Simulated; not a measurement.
# InAg₃: what the electrons do

Space group Pm-3m; the calculation finds a residual pressure of about 6 GPa at this fixed cell.

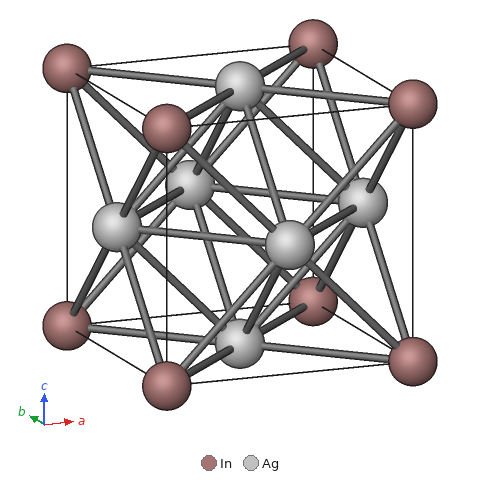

The conventional cell.

```
In Ag
1.0
     4.14400    0.00000    0.00000
     0.00000    4.14400    0.00000
     0.00000    0.00000    4.14400
In Ag
1 3
Direct
  0.00000 0.00000 0.00000
  0.00000 0.50000 0.50000
  0.50000 0.00000 0.50000
  0.50000 0.50000 0.00000
```

Method: DFT PBE, scalar-relativistic, plane waves, PAW.

Core electrons are frozen (PAW), so the maps are meaningful between the atoms, not at the nuclei.

Part 1: Bonding charge

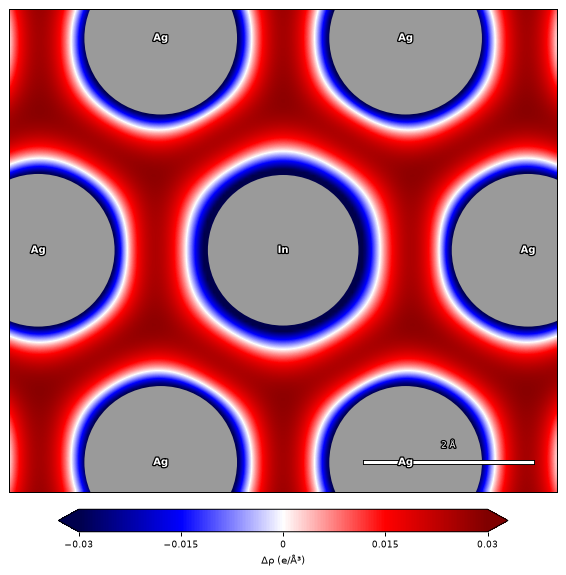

Density of the crystal less the sum of free-atom densities: a map on the (111) plane of the conventional cell, with grey discs over the atomic cores. Cores are masked to 0.9 Å (In) and 0.9 Å (Ag).

**Describe the bonding charge.**

Ag–Ag (2.93 Å): Δρ is +0.03 e/Å³ at the midpoint.
- Ag–In (2.93 Å): Δρ is +0.02 e/Å³ at the midpoint.
- Over the whole cell, outside the masked cores, the largest gain, 0.03 e/Å³, lies 1.7 Å from a silver nucleus and 2.0 Å from an indium one, and the largest loss lies at the edge of the masked core of In.
- In all about 0.22 e an atom is rearranged against the free atoms.

Part 2: One group of states

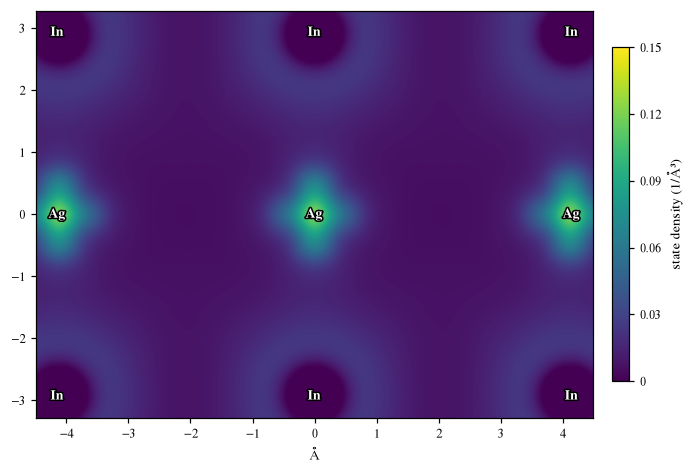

Density of the Kohn–Sham states from −9.5 to −6.3 eV about the Fermi level (the lower third of the occupied valence band), scaled to one electron a cell: a map on the (110) plane of the conventional cell.

**Describe these states.**

Projected on a minimal set of atomic orbitals (Löwdin), they are Ag 4d (45 %), In 5s (25 %) and Ag 5s (20 %).
In space (atomic cells sized by Bader volumes) the density divides as Ag about 70 % and In about 30 %.

Part 3: Another level of theory

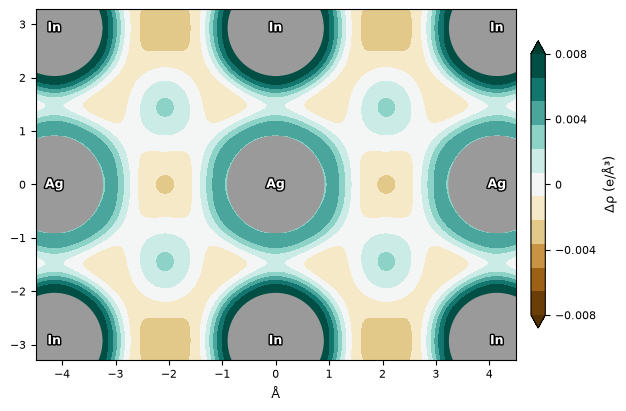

InAg₃: difference of two self-consistent densities at the same geometry, ρ(LDA) − ρ(PBE), on the (110) plane of the conventional cell. Grey discs cover the cores, where the PAW densities can't be compared. Cores are masked to 0.9 Å (In) and 0.9 Å (Ag).

Both runs: unnamed code, scalar-relativistic, plane waves and PAW, same cutoff, k-points and PAW files (made with PBE).

**What differs between the two levels of theory?**

Against PBE, and outside the masked cores, the largest gain lies at the edge of the masked core of In, and the largest loss, 0.003 e/Å³, lies 2.1 Å from an indium nucleus and 2.1 Å from a silver one.
- Bader charges are In +0.49 and Ag −0.16 e with PBE and In +0.49 and Ag −0.16 e with LDA. Among metals such charges hang on how the charge between the atoms is shared out.
- At this volume the pressure is 6 GPa with PBE and −5 GPa with LDA.

Part 4: Change of volume

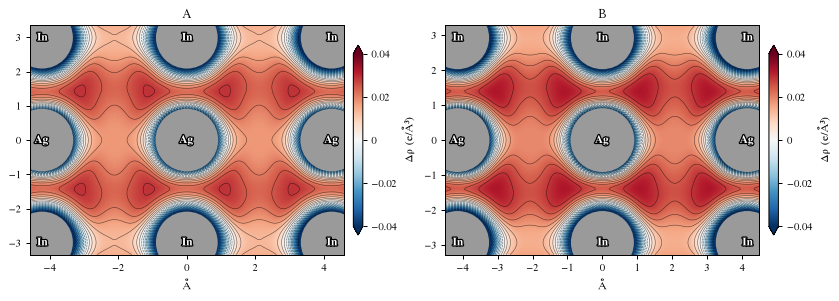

InAg₃: deformation density on the (101) plane of the conventional cell at two volumes, with the same fractional coordinates and one colour scale. Grey discs cover the cores. Panel A has 106 % of the volume of panel B.

**How do bonds, bonding charge and pressure respond to this change of volume?**

From B to A, Ag–In goes from 2.93 to 2.99 Å, and Δρ at its midpoint stays at +0.02 e/Å³.
The pressure is 6.1 GPa in B and 0.4 GPa in A.
The rearranged charge is 0.22 e an atom in B and 0.21 e in A.

Part 5: Taking out a sublattice

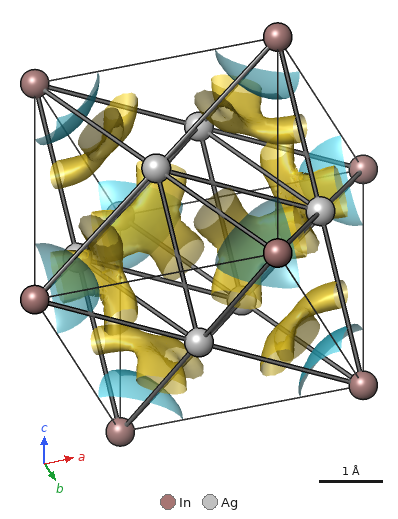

Density of the crystal less the densities of its Ag sublattice and of the rest (In), each computed alone with the atoms in place (the rest without spin, the Ag sublattice without): yellow surfaces at +0.02 and cyan ones at −0.02 e/Å³, in the conventional cell seen at an oblique angle (the regions close to the nuclei are left out). Cores are masked to 0.9 Å (In) and 0.9 Å (Ag).

**What does the difference density show?**

Over the whole cell, outside the masked cores, the largest gain, 0.03 e/Å³, lies 1.3 Å from a silver nucleus and 1.6 Å from an indium one, and the largest loss lies at the edge of the masked core of In.
About 0.1 e is rearranged for each Ag atom.
By Bader's partition Ag carries −0.16 e, so little net charge passes. Among metals such charges hang on how the charge between the atoms is shared out.

**What is E(crystal) − E(Ag sublattice) − E(rest) for each Ag atom?**

E(crystal) − E(Ag sublattice) − E(rest) is −0.6 eV for each Ag atom (negative: bound). The references are the frozen sublattices, not the elements, so this isn't a formation energy. A moment in a sublattice run without spin would make it less negative.

Part 6: Putting it together

LDA binds more tightly than PBE and wants a smaller cell, which shows in its lower pressure at this volume. The two pressures give a mean stiffness −ΔP/Δln V of about 98 GPa over this range, with the atoms held at their fractional positions.

Run times: 20 s (base cell), 6.2 s (state densities), 18 s (LDA), 20 s (scaled cell), 3.7 s (the rest) and 9.5 s (sublattice Ag), on 1 thread of Arm Neoverse V1 (shared host).
